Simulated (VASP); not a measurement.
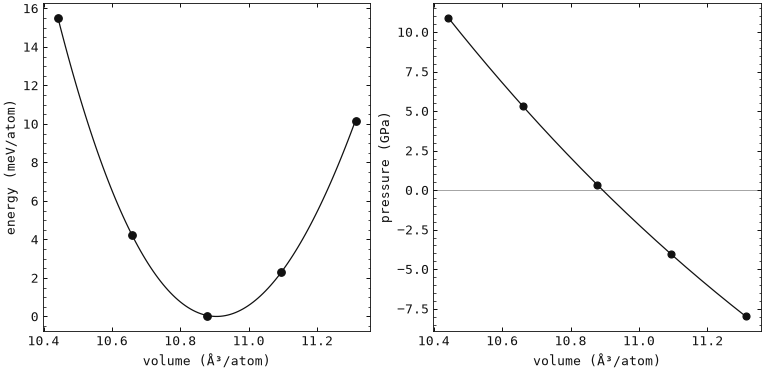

The plot gives the computed energy and pressure against volume for SnO₂, space group Pa-3 (No. 205).

Cell as given: a = 5.073 Å, b = 5.073 Å, c = 5.073 Å, α = 90.00°, β = 90.00°, γ = 90.00°; 12 atoms.

Computed with VASP 6.6.1: plane-wave DFT, no spin polarisation; energies at scaled volumes of the given cell, shape and fractions fixed, counted from the fit's minimum, third-order Birch-Murnaghan fit. Level: LDA.

k mesh 4×4×4; occupations Gaussian; smearing width 0.02 eV; potentials VASP PAW LDA potentials, recommended; wave cutoff 520 eV.

### Give the fitted equation-of-state parameters.

A third-order Birch–Murnaghan fit gives V0 = 10.91 Å³/atom, B0 = 231 GPa and B′ = 4.9.

### What does the pressure do across the range?

It falls from 10.90 GPa at volume 10.44 Å³/atom to −7.99 GPa at 11.31 Å³/atom, and changes sign near 10.89 Å³/atom.

Caveats: the atomic fractions, and in a volume scan the shape, are frozen while scaling, which makes layered, chain and framework solids too stiff.

The computed values:

| volume (Å³/atom) | energy (meV/atom) | pressure (GPa) |
| --- | --- | --- |
| 10.44 | 15.51 | 10.90 |
| 10.66 | 4.21 | 5.32 |
| 10.88 | 0.04 | 0.35 |
| 11.10 | 2.29 | −4.07 |
| 11.31 | 10.16 | −7.99 |

Time and hardware: 6 timed runs behind this (LDA equation of state; inputs of 12 atoms) took 35 s to 3 min of wall time each (median 37 s), on 4 MPI ranks of AMD EPYC 7R13 (Zen 3). Launch command: `mpirun -np 4 vasp_std > vasp.out`. The hosts were shared with other jobs, which can slow a run.
